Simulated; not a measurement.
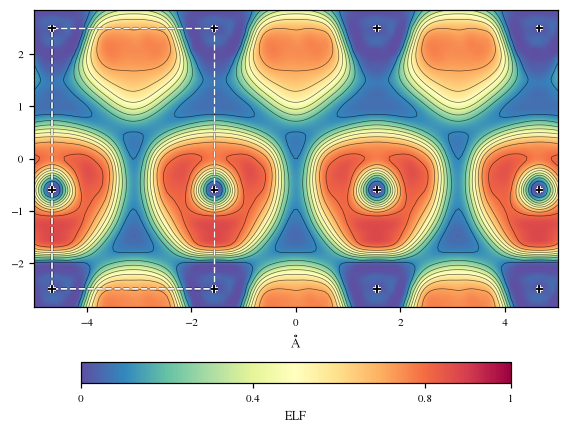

The electron localisation function on a plane through atoms (crosses mark nuclei in the plane).

These are results of an electronic-structure code, DFT r2SCAN, scalar-relativistic, plane waves, PAW, not measurements.

Candidates:
A. SnO, a = 3.81 Å, b = 3.81 Å, c = 9.88 Å, α = 90.00°, β = 90.00°, γ = 90.00°. Space group P4/nmm; a cell that goes back to a database of computed crystals (as listed there, or changed since), not necessarily the ambient phase.
B. Si, a = 2.75 Å, b = 4.42 Å, c = 2.47 Å, α = 90.00°, β = 89.98°, γ = 89.99°. Space group Cmmm; a cell that goes back to a database of computed crystals (as listed there, or changed since), not necessarily the ambient phase.
C. AlN, a = 3.11 Å, b = 3.11 Å, c = 4.98 Å, α = 90.00°, β = 90.00°, γ = 120.00°. Space group P6₃mc; changed on purpose from its base cell (all atoms moved at random, sigma 0.25 A a component, cell strained at random, sigma 0.01; relaxed back).

Which system is this?

Candidate C: AlN on the (100) plane of the conventional cell, which holds Al and N. Al–N (1.90 Å): the ELF peaks at about 0.90 between the atoms: a polar covalent bond.

Time and hardware: 3 timed runs behind this (r2SCAN cell relaxation) took 1.9 to 3.8 min of wall time each, on 1 to 2 threads of Arm Neoverse V1 or Arm Neoverse V2. Launch command of the longest: `dft run input.yaml --threads 1 --pin off --max-ram 2560MiB --backend cpu --events-out ev --progress --plain --runs-dir out`. The hosts were shared, and the program was a development build.
